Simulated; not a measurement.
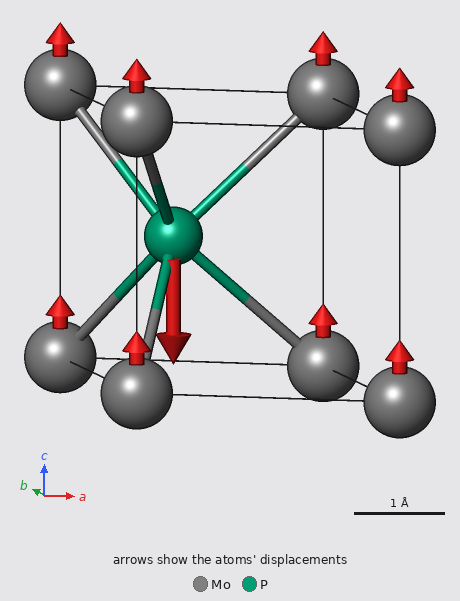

Lattice vibrations of a crystal of MoP relaxed at 40 GPa, at the zone centre. The optical levels lie at 484 (×2), 517 cm⁻¹. One mode is drawn. The red arrows are the displacements of the atoms (eigenvector over the root of the mass), of arbitrary overall length and sign. Style: ball-and-stick. Shown: the cell of the calculation, slightly off an axis.

Computed with DFT LDA, scalar-relativistic, plane waves, PAW. (plane-wave cutoff 420 eV; k-point mesh 18 × 18 × 14; occupations fermi dirac; smearing width 0.15 eV; target pressure 40 GPa; no spin polarisation)

The frequencies depend somewhat on the k-mesh and the smearing.

Which of these frequencies is the drawn mode's?

The level at 517 cm⁻¹. This is the A₂″ mode, the highest optical level, infrared-active by symmetry. The P sublattice moves against the Mo sublattice, along c; the kinetic energy is shared as P 76 %, Mo 24 %. The crystal is a metal, so free carriers screen the infrared response.

Timing: the LDA phonon run behind this took 96 s (wall time) on one thread of Intel Xeon at 2.7 GHz, with a peak memory of 1 GiB. The host was shared, so the time is rough. The program was a development build.
